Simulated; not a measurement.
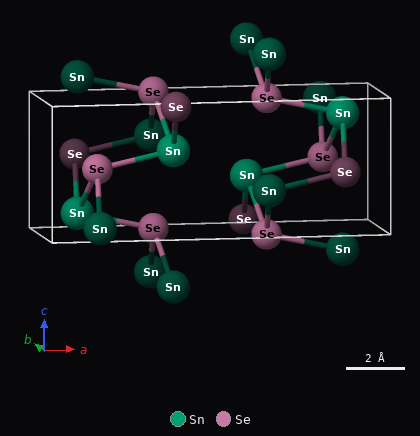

Figure 1. The input geometry (ball-and-stick view of the cell of the calculation, seen slightly off an axis; neighbours outside the cell are drawn fainter). An atom can appear more than once, as a periodic image.

Run report: SnSe, band-structure calculation

SnSe (Pnma, 8 atoms in the cell), computed with DFT, r2SCAN, plane waves, PAW, no spin polarisation.

The structure derives from a Materials Project entry. The geometry comes from this level: r2SCAN (a point of a series of strains). It belongs to a series of runs on one base structure; here: hydrostatic strain +2.0%.

## Output
```
scf.n_extra_bands = 6 over 60 filled bands (N_el = 120.0): the run solves 66 bands
Engine: dft, x86_64-unknown-linux-gnu
Pseudopotentials: kind: paw
Pseudopotential: Sn, paw, valence charge 14, recommended cutoff 500 eV (meta_gga), Sn.paw
Pseudopotential: Se, paw, valence charge 16, recommended cutoff 500 eV (meta_gga), Se.paw
Functional definition: r2SCAN
  parameter k0 = 0.174
  parameter k1 = 0.065
  parameter a1 = 4.9479
  exchange = r2scan_x(k0 = k0, k1 = k1, a1 = a1)
  correlation = r2scan_c
Crystal: 8 atoms, lattice volume = 241.174 Å³
Basis set: ecut = 500 eV, 6121 PW (Γ), exchange–correlation on 360×128×144 points (64 copies of the dense FFT grid, shifted against one another)
Bands: 66, of which v1, the nominal top of the filled ones, is band 60 counted from 1 (59 counted from 0)
Symmetry: 8 space group operations
Space group: Pnma (ITA 62), of the structure as read, at distance tolerance 6.2e-5 Å
k-points: 32 of 72
Non-local potential: Sn, projectors of the file, l = 0: 2, l = 1: 2, l = 2: 2, l = 3: 2
Non-local potential: Se, projectors of the file, l = 0: 2, l = 1: 2, l = 2: 3, l = 3: 1
PAW form: soft (Blöchl's): semilocal exchange-correlation on the pseudo side does not see the compensation charge
PAW frozen core: Sn, regenerated for the run's functional (the file was generated under x = pbe(κ = 0.804, μ = 0.2195149727645171), c = pbe(β = 0.06672455060314922))
PAW frozen core: Se, regenerated for the run's functional (the file was generated under x = pbe(κ = 0.804, μ = 0.2195149727645171), c = pbe(β = 0.06672455060314922))
PAW one-centre angular grid: Sn, 590 points (default); XC on 249 of its mesh's 2787 points in the sphere
PAW one-centre angular grid: Se, 590 points (default); XC on 160 Gauss nodes
Initial density: superposition of atomic densities (neutral atoms: chi_scale 0, normalization atom), corrected by the library's trained network
Initial wavefunctions: pseudopotential atomic-orbital guess
Functional: x = r2scan, c = r2scan; τ floored in thin density (d = 2e-4 eV/Å³)
SCF iter   1: F=—  HF=-46070.612369 eV  |F-HF|=—  |Δ(HF+E_count)|=         —  Δρ=5.11e-3  dr2=6.94e-2  dr2_τ=1.48e-2  ethr=1.77e-3  ⟨swp⟩=5.0  Hψ=6902  notcnv=0  defer=103
preconditioner: auto → Resta (q_TF=auto, 2.429 Å⁻¹)  ε∞=4.5  [insulator: Δε(μ)=1.314 eV  Ē_g=8.039 eV  n_scr=56 (ndim 8)  ℏωp=15.1 eV  f_vac=0.014  ε∞_Penn≈4.5]
SCF iter   2: F=—  HF=-46070.634052 eV  |F-HF|=—  |Δ(HF+E_count)|=   2.17e-2  Δρ=2.53e-3  dr2=1.78e-2  dr2_τ=3.95e-4  ethr=5.79e-5  ⟨swp⟩=3.0  Hψ=4552  notcnv=0  defer=120
SCF iter   3: F=—  HF=-46070.634784 eV  |F-HF|=—  |Δ(HF+E_count)|=   7.32e-4  Δρ=9.11e-4  dr2=2.02e-3  dr2_τ=4.09e-5  ethr=1.48e-5  ⟨swp⟩=3.1  Hψ=3384  notcnv=0  defer=120
SCF iter   4: F=—  HF=-46070.635084 eV  |F-HF|=—  |Δ(HF+E_count)|=   3.00e-4  Δρ=2.21e-4  dr2=1.24e-4  dr2_τ=3.53e-6  ethr=1.68e-6  ⟨swp⟩=3.0  Hψ=4016  notcnv=0  defer=120
SCF iter   5: F=—  HF=-46070.635144 eV  |F-HF|=—  |Δ(HF+E_count)|=   6.08e-5  Δρ=8.18e-5  dr2=1.75e-5  dr2_τ=6.89e-7  ethr=1.04e-7  ⟨swp⟩=2.0  Hψ=3324  notcnv=0  defer=73
SCF iter   6: F=—  HF=-46070.635182 eV  |F-HF|=—  |Δ(HF+E_count)|=   3.73e-5  Δρ=2.49e-5  dr2=1.67e-6  dr2_τ=3.25e-8  ethr=1.46e-8  ⟨swp⟩=2.0  Hψ=3332  notcnv=0  defer=60
SCF iter   7: F=-46070.635183 eV  HF=-46070.635183 eV  |F-HF|=6.01e-8  |Δ(HF+E_count)|=   1.41e-6  Δρ=6.47e-6  dr2=9.43e-8  dr2_τ=3.03e-9  ethr=8.33e-11  ⟨swp⟩=14.2  Hψ=17372  notcnv=0
SCF 1 converged in 7 iterations: F = -46070.635183 eV  dr2 = 9.43e-8
  greatest PAW one-centre occupation: 1.000 electrons in one spin orbital (limit 2), on the Se atom at site 6 (counted from 0), in its partial waves of l = 2
NSCF: frozen V_eff on 11 k-points
SCF converged after 7 iterations
Free energy (F): -46070.635183 eV
Harris-Foulkes:  -46070.635183 eV  (|F-HF|=6.01e-8)
Internal energy: -46070.635183 eV  (E = F + TS)
E sigma→0 (E₀):  -46070.635183 eV
Fermi energy:    6.995473 eV
--- Per-component energies (eV) ---
  E_band       = -2150.888807
  E_kinetic    = 1211.594763
  E_local      = -14460.241067  (includes V_loc(G=0)·N_el)
  E_nonlocal   = -2514.432436
  E_hartree    = 7507.179673
  E_xc         = -1892.888194
  E_vxc        = -840.102328  (∫ρ·V_xc dr)
  E_paw        = -24325.318864  (= ΣΔE_a)
  E_vpaw       = -609.081897  (= ΣTr[D̂ρ^β])
  E_aug_tail   = -0.000835  (compensation charges beyond the density's cutoff)
  E_vtau       = 47.023067  (kinetic-family band-sum trace: ∫τ·v_τ [+ j·A + Jᵃ·Aᵃ] dr)
  E_ewald      = -11592.410422
  E_core_change = -4.117802  (= ΣΔE_core)
  E_smearing   = -0.000000  (= −TS)
  E_closure    = 0.000000  (closes the sum)
  Σ components = -46070.635183   (vs F -46070.635183, Δ=0.00e0)
--- Forces (eV/Å), atoms counted from 1 ---
  atom   1  Sn     0.00482649     0.00000000     0.00377946
  atom   2  Sn    -0.00482649     0.00000000     0.00377946
  atom   3  Sn    -0.00482649     0.00000000    -0.00377946
  atom   4  Sn     0.00482649     0.00000000    -0.00377946
  atom   5  Se     0.00389471     0.00000000     0.00405026
  atom   6  Se     0.00389471     0.00000000    -0.00405026
  atom   7  Se    -0.00389471     0.00000000     0.00405026
  atom   8  Se    -0.00389471     0.00000000    -0.00405026
  max |Σ_I F_I| component: 8.67e-19 eV/Å
--- Stress (GPa, compression-positive) ---
       -0.900794      -0.000000       0.000000
       -0.000000      -1.790347      -0.000000
        0.000000      -0.000000      -1.060872
  P = ⅓ Tr σ = -1.2507 GPa (-12.507 kbar)
--- Band table (eV; the first three rows and the last of 32) ---
  k-point 0: bands = ["-40.9029", "-40.9029", "-40.9029", "-40.9029", "-40.9016", "-40.9016", "-40.9015", "-40.9015", "-40.8648", "-40.8648", "-40.8647", "-40.8646", "-40.8618", "-40.8618", "-40.8618", "-40.8617", "-40.8492", "-40.8491", "-40.8490", "-40.8489", "-14.7922", "-14.7871", "-14.7784", "-14.7778", "-14.7765", "-14.7756", "-14.7743", "-14.7723", "-14.7483", "-14.7482", "-14.7350", "-14.7334", "-14.7333", "-14.7266", "-14.7113", "-14.7110", "-14.7086", "-14.7047", "-14.7044", "-14.7019", "-6.7429", "-6.5495", "-5.7406", "-5.4777", "0.0000", "0.6798", "1.8437", "2.1808", "2.6503", "3.9323", "4.0744", "4.0854", "4.2475", "4.3648", "5.1599", "5.4420", "5.5496", "6.2457", "6.4918", "6.8833", "8.5010", "9.9517", "10.0202", "10.0231", "10.3653", "10.8148"]
  k-point 1: bands = ["-40.9029", "-40.9029", "-40.9029", "-40.9029", "-40.9016", "-40.9016", "-40.9015", "-40.9015", "-40.8648", "-40.8647", "-40.8647", "-40.8647", "-40.8618", "-40.8618", "-40.8618", "-40.8617", "-40.8492", "-40.8491", "-40.8490", "-40.8490", "-14.7910", "-14.7862", "-14.7787", "-14.7784", "-14.7765", "-14.7762", "-14.7752", "-14.7729", "-14.7468", "-14.7461", "-14.7351", "-14.7337", "-14.7329", "-14.7271", "-14.7108", "-14.7107", "-14.7084", "-14.7051", "-14.7049", "-14.7026", "-6.6547", "-6.4660", "-5.7675", "-5.5257", "-0.2142", "0.5747", "1.2560", "1.7847", "2.8200", "4.1784", "4.2046", "4.4826", "4.6013", "4.6267", "5.1933", "5.5438", "5.7717", "6.1557", "6.5908", "6.8153", "8.6502", "9.2726", "9.9642", "9.9945", "10.2106", "10.3717"]
  k-point 2: bands = ["-40.9029", "-40.9029", "-40.9029", "-40.9029", "-40.9016", "-40.9016", "-40.9015", "-40.9015", "-40.8648", "-40.8647", "-40.8647", "-40.8647", "-40.8618", "-40.8618", "-40.8618", "-40.8617", "-40.8491", "-40.8491", "-40.8490", "-40.8490", "-14.7878", "-14.7840", "-14.7804", "-14.7792", "-14.7780", "-14.7772", "-14.7764", "-14.7743", "-14.7427", "-14.7419", "-14.7358", "-14.7352", "-14.7316", "-14.7282", "-14.7096", "-14.7095", "-14.7076", "-14.7063", "-14.7061", "-14.7044", "-6.4182", "-6.2402", "-5.8823", "-5.6833", "-0.4542", "0.3335", "0.4409", "1.1111", "3.2608", "4.4912", "4.5527", "4.7942", "5.1952", "5.2163", "5.2838", "5.4488", "5.8357", "6.6037", "6.6305", "6.9955", "8.5067", "9.0063", "9.1995", "9.5267", "9.8006", "10.0615"]
  k-point 31: bands = ["-40.9029", "-40.9029", "-40.9029", "-40.9029", "-40.9014", "-40.9014", "-40.9014", "-40.9014", "-40.8647", "-40.8647", "-40.8647", "-40.8647", "-40.8618", "-40.8618", "-40.8618", "-40.8618", "-40.8490", "-40.8490", "-40.8490", "-40.8490", "-14.7939", "-14.7939", "-14.7939", "-14.7939", "-14.7658", "-14.7658", "-14.7658", "-14.7658", "-14.7397", "-14.7397", "-14.7397", "-14.7397", "-14.7246", "-14.7246", "-14.7246", "-14.7246", "-14.6991", "-14.6991", "-14.6991", "-14.6991", "-5.6512", "-5.6512", "-5.6512", "-5.6512", "0.3251", "0.3251", "0.3251", "0.3251", "3.1562", "3.1562", "3.1562", "3.1562", "3.7649", "3.7649", "3.7649", "3.7649", "5.8235", "5.8235", "5.8235", "5.8235", "10.0631", "10.0631", "10.0631", "10.0631", "11.6827", "11.6827"]
```

## File rho_z.tsv
```
# z_ang	rho[e/angstrom^3]
# format = dft-planar-average/11
# lattice	11.974043087	0.000000000	0.000000000
# lattice	0.000000000	4.212063303	0.000000000
# lattice	0.000000000	0.000000000	4.781844745
# sites	8
# site	50	7.483627499	3.159047477	1.784324040
# site	50	10.477437131	1.053015826	4.175246413
# site	50	4.490415588	1.053015826	2.997520704
# site	50	1.496605956	3.159047477	0.606598332
# site	34	1.801037991	1.053015826	2.410171238
# site	34	7.788059534	1.053015826	4.762595879
# site	34	4.185983553	3.159047477	0.019248866
# site	34	10.173005096	3.159047477	2.371673507
0.000000	9.376743e-1
0.132829	8.600087e-1
0.265658	6.959789e-1
0.398487	5.559088e-1
0.531316	4.718059e-1
0.664145	4.134715e-1
0.796974	3.546230e-1
0.929803	2.944677e-1
1.062632	2.477988e-1
1.195461	2.303741e-1
1.328290	2.477988e-1
1.461119	2.944677e-1
1.593948	3.546230e-1
1.726777	4.134715e-1
1.859606	4.718059e-1
1.992435	5.559088e-1
2.125264	6.959789e-1
2.258093	8.600087e-1
2.390922	9.376743e-1
2.523751	8.600087e-1
2.656580	6.959789e-1
2.789409	5.559088e-1
2.922238	4.718059e-1
3.055067	4.134715e-1
3.187896	3.546230e-1
3.320726	2.944677e-1
3.453555	2.477988e-1
3.586384	2.303741e-1
3.719213	2.477988e-1
3.852042	2.944677e-1
3.984871	3.546230e-1
4.117700	4.134715e-1
4.250529	4.718059e-1
4.383358	5.559088e-1
4.516187	6.959789e-1
4.649016	8.600087e-1
```

## File v_z.tsv
```
# z_ang	v_es[eV]	v_tot[eV]
# format = dft-planar-average/11
# xc	r2scan
# density_cutoff_ev	2000
# datasets	Sn=:simpson_from_first_knot:soft:shift=0	Se=:simpson_from_first_knot:soft:shift=0
# lattice	11.974043087	0.000000000	0.000000000
# lattice	0.000000000	4.212063303	0.000000000
# lattice	0.000000000	0.000000000	4.781844745
# sites	8
# site	50	7.483627499	3.159047477	1.784324040
# site	50	10.477437131	1.053015826	4.175246413
# site	50	4.490415588	1.053015826	2.997520704
# site	50	1.496605956	3.159047477	0.606598332
# site	34	1.801037991	1.053015826	2.410171238
# site	34	7.788059534	1.053015826	4.762595879
# site	34	4.185983553	3.159047477	0.019248866
# site	34	10.173005096	3.159047477	2.371673507
0.000000	4.983810e0	-5.336998e0
0.132829	5.156440e0	-5.157907e0
0.265658	5.602834e0	-4.686264e0
0.398487	6.148660e0	-4.047444e0
0.531316	6.636597e0	-3.366211e0
0.664145	7.037897e0	-2.685005e0
0.796974	7.345380e0	-2.053331e0
0.929803	7.482076e0	-1.617973e0
1.062632	7.437256e0	-1.456568e0
1.195461	7.378890e0	-1.443995e0
1.328290	7.437256e0	-1.456568e0
1.461119	7.482076e0	-1.617973e0
1.593948	7.345380e0	-2.053331e0
1.726777	7.037897e0	-2.685005e0
1.859606	6.636597e0	-3.366211e0
1.992435	6.148660e0	-4.047444e0
2.125264	5.602834e0	-4.686264e0
2.258093	5.156440e0	-5.157907e0
2.390922	4.983810e0	-5.336998e0
2.523751	5.156440e0	-5.157907e0
2.656580	5.602834e0	-4.686264e0
2.789409	6.148660e0	-4.047444e0
2.922238	6.636597e0	-3.366211e0
3.055067	7.037897e0	-2.685005e0
3.187896	7.345380e0	-2.053331e0
3.320726	7.482076e0	-1.617973e0
3.453555	7.437256e0	-1.456568e0
3.586384	7.378890e0	-1.443995e0
3.719213	7.437256e0	-1.456568e0
3.852042	7.482076e0	-1.617973e0
3.984871	7.345380e0	-2.053331e0
4.117700	7.037897e0	-2.685005e0
4.250529	6.636597e0	-3.366211e0
4.383358	6.148660e0	-4.047444e0
4.516187	5.602834e0	-4.686264e0
4.649016	5.156440e0	-5.157907e0
```

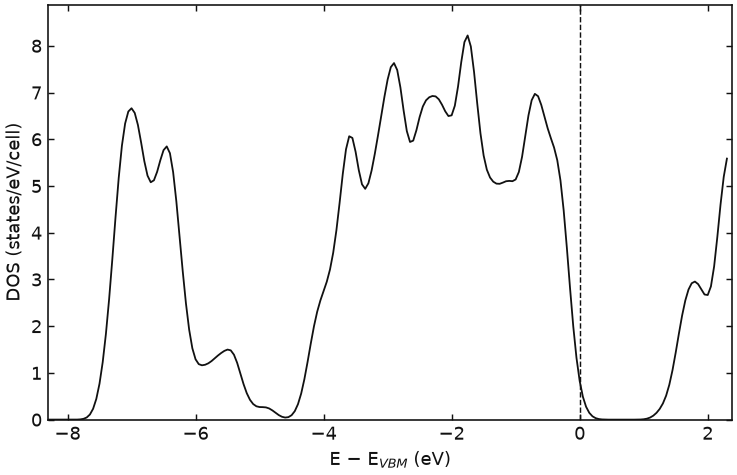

Figure 2. Density of states (the curve is built from the levels of the k mesh with Gaussians 0.3 eV wide, which also blur the band edges), with energies from the valence-band top. There is a gap of 1.31 eV on the k-point mesh. The curves stop near 2.3 eV above the Fermi level, where the computed bands end. Small ripples come from the finite k-point mesh.

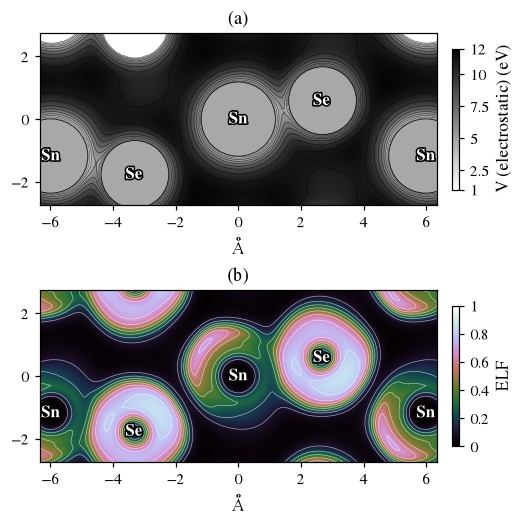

Figure 3. (a) electrostatic potential energy of an electron; (b) electron localisation function on the (010) plane of the conventional cell. Grey discs, where drawn, cover atomic cores. Atoms in the plane: Sn and Se. Sn–Se (2.75 Å): the ELF is about 0.55 at the midpoint. Outside the cores the potential energy rises away from the atoms and is highest about 2.3 Å from the nearest atoms; outside the discs it spans about 11 eV, and its zero is arbitrary. The plotted fields are those of the smooth pseudo-waves, so they aren't physical inside the PAW spheres.

The run was set up as follows.

## Input
```yaml
crystal:
  lattice:
    - [11.9740430865, 0.0, 0.0]
    - [0.0, 4.2120633032, 0.0]
    - [0.0, 0.0, 4.7818447447]
  atoms:
    - { symbol: Sn, position: [0.6249875205, 0.75, 0.3731455402] }
    - { symbol: Sn, position: [0.8750124795, 0.25, 0.8731455402] }
    - { symbol: Sn, position: [0.3750124795, 0.25, 0.6268544598] }
    - { symbol: Sn, position: [0.1249875205, 0.75, 0.1268544598] }
    - { symbol: Se, position: [0.1504118515, 0.25, 0.5040254058] }
    - { symbol: Se, position: [0.6504118515, 0.25, 0.9959745942] }
    - { symbol: Se, position: [0.3495881485, 0.75, 0.0040254058] }
    - { symbol: Se, position: [0.8495881485, 0.75, 0.4959745942] }
kpoints:
  mp_grid: { grid: [2, 6, 6] }
  band_path:
    path:
      - [0.0, 0.0, 0.0]
      - [0.5, 0.0, 0.0]
      - [0.5, 0.5, 0.0]
      - [0.0, 0.5, 0.0]
      - [0.0, 0.0, 0.5]
      - [0.5, 0.0, 0.5]
      - [0.5, 0.5, 0.5]
      - [0.0, 0.5, 0.5]
      - [0.0, 0.3333333333, 0.0]
      - [0.0, 0.0, 0.320313]
      - [0.0, 0.356771, 0.0]
    npoints: 1
hamiltonian:
  xc: r2scan
scf:
  occupations: { method: fixed }
  n_extra_bands: 6
output:
  forces: true
  stress: true
  eigenvalues: true
  write_density: true
  write_potential: true
  elf: true
  volumetric_format: npy
```

Command:
```bash
dft run input.yaml --threads 2 --pin off --max-ram 20275MiB --backend cpu --events-out ev --progress --plain --runs-dir out
```

## Summary

| quantity | value |
| --- | --- |
| outcome | converged |
| space group (tolerance 0.01 Å) | Pnma (62) |
| electrons treated | 120 |
| free energy | −46070.6352 eV |
| Fermi energy | 6.995 eV |
| gap on the k-point mesh | 1.31 eV |
| pressure | −1.25 GPa |
| largest force (length of the vector) | 0.006 eV/Å |
| hardware | 2 threads of AMD EPYC (Zen 3), 144 GiB of memory available, shared host |
| wall time | 27 s (CPU time 55 s) |
| peak memory | 1.4 GiB |
